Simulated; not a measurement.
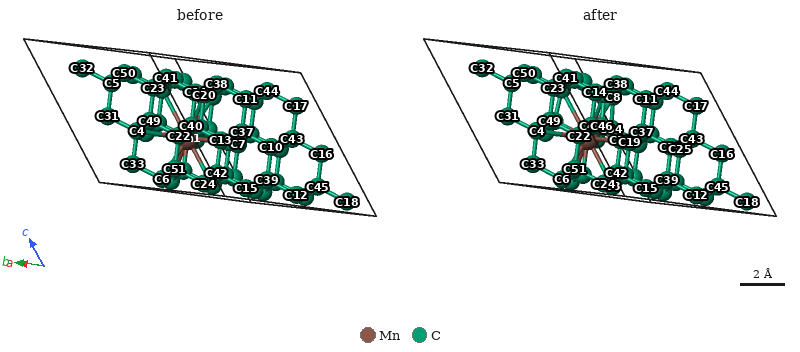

The structure of a defect cell of composition MnC₅₃ (cell charge −2) before (left) and after (right) a relaxation, at one scale.

A ball-and-stick model of the cell of the calculation (origin shifted), seen from a free direction.

Computed with an electronic-structure code, DFT, PBE, plane-wave PAW, default files, scalar-relativistic. (plane-wave cutoff 420 eV; k-point mesh 3 × 3 × 3; occupations fermi dirac; smearing width 0.01 eV; collinear spin; atoms relaxed in a fixed cell; force threshold 0.03 eV/Å; at most 40 steps)

### Summarise the run.

The largest moves, 0.19 Å, are those of C atoms. Mn stays in place. The cell stays as it was. Near-neighbour distances that change, for instance: C–Mn 1.544 → 1.736 Å, C–C 1.544 → 1.495 Å, C–Mn 2.522 → 2.541 Å, C–C 1.544 → 1.552 Å. Bond angles that change, for instance: Mn–C–C 109.5° → 103.5°, C–C–C 109.5° → 103.9°, C–C–C 109.5° → 114.8°. Over 4 accepted moves (5 points after the start) the energy falls by 4.171 eV per cell of the calculation. Largest force component: 6.7 eV/Å at the start, 0.013 eV/Å at the end. 1 step only repeated the SCF at the same geometry. The program noted that the starting moments weren't kept.

Limits of the set-up: the periodic images lie only 7.6 Å apart, so the values are limited by the cell's size; the cell is charged, on a uniform background, and energies carry no finite-size correction.

Run time: the run behind this (54 atoms in its input) needed 7.7 min (wall time) on one thread of Arm Neoverse V2. The command was `dft run input.yaml --threads 1 --pin off --max-ram 3072MiB --backend cpu --events-out ev --progress --plain --runs-dir out`. The host was shared, so the time is rough. The program was a development build.
